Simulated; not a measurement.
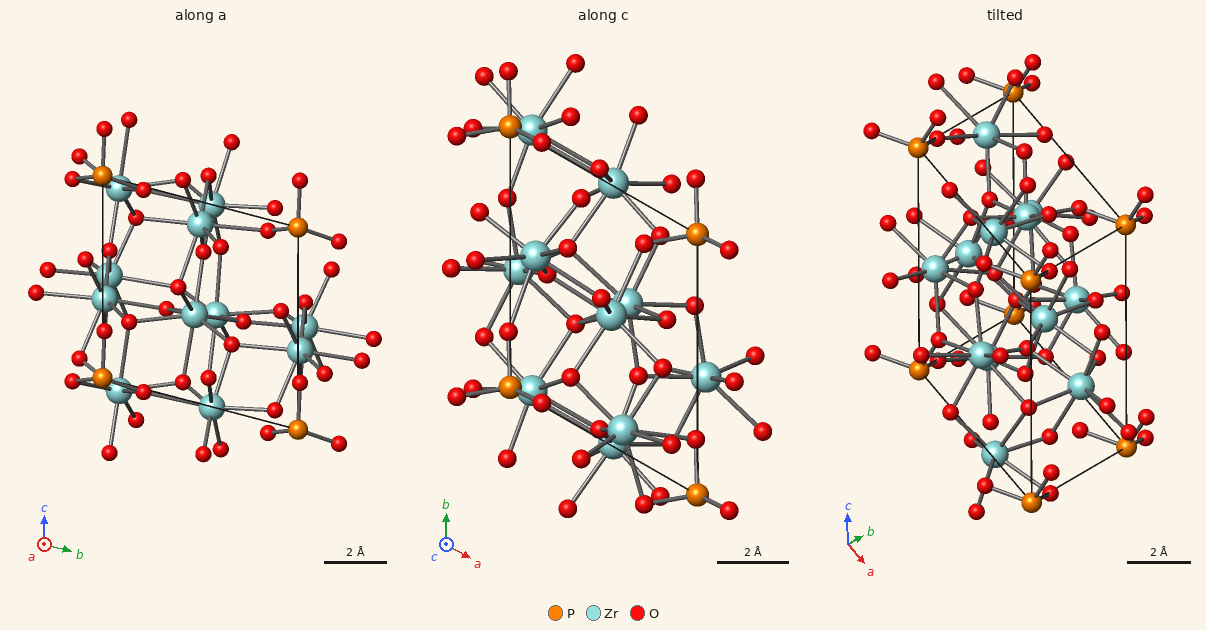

The crystal in a ball-and-stick representation, seen along the a axis, along the c axis and slightly off an axis. The edges of the simulation cell are marked. A few atoms beyond the faces are included. Cell: a = 6.817 Å, b = 7.376 Å, c = 7.376 Å, α = 90.58°, β = 116.25°, γ = 116.25°.

What can be read from this drawing?

Formula: Zr7PO16. Its symmetry is the lowest possible, P1. It has 24 atoms to the cell (7 Zr, 1 P, 16 O). The P atoms are each bonded to three O in a trigonal pyramidal arrangement at about 1.6 Å. Each Zr has seven O at about 2.0 to 2.3 Å. Not all metal-metal contacts are counted. The bonds build a three-dimensional framework.

The initial geometry was a structure listed in the Materials Project, repeated into a supercell with a point defect put in. The atoms were relaxed in a fixed cell with the program, DFT PBE, scalar-relativistic, plane waves, PAW.

The PBE relaxation behind this (24 atoms in its input) needed 96 s (wall time) on 8 threads of Arm Neoverse V1, with a peak memory of 1.5 GiB. The host was shared with other jobs. The program was a development build.
